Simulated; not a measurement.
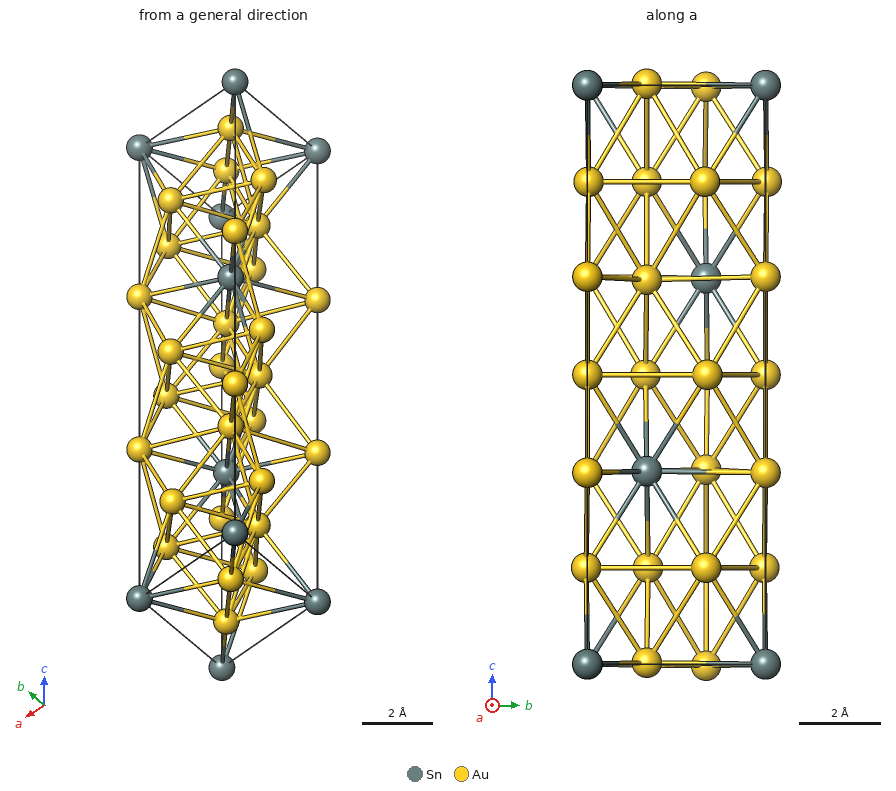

The figure gives a ball-and-stick picture of the atoms, viewed from a general direction and along the a axis. The lines enclose the conventional unit cell; boundary atoms appear with their images.

Size of the cell: a = 5.092 Å, b = 5.092 Å, c = 14.333 Å, α = 90.00°, β = 90.00°, γ = 120.00°.

What composition does the cell have?

SnAu$_{5}$. The cell holds 3 Sn, 15 Au, counting shared atoms by their share.

Give the crystal system and centring.

Rhombohedral (trigonal R) lattice; the crystal system is trigonal.

How do the bonded atoms link up through the crystal?

The bonds build a three-dimensional framework.

It goes back to a structure as deposited in the Crystallography Open Database. Earlier steps of the study may have refined or changed the cell and positions. A calculation with the program used it as input.

At this level of theory the cell isn't at rest (compressed, at 8 GPa), so its distances can differ from those at equilibrium, the more so the softer the solid.

Time and hardware: a run of the PBE single point behind this (6 atoms in its input) took 21 s of wall time on one thread of Arm Neoverse V1, with a peak memory of 0.44 GiB. The host was shared, so the time is rough. The program was a development build.
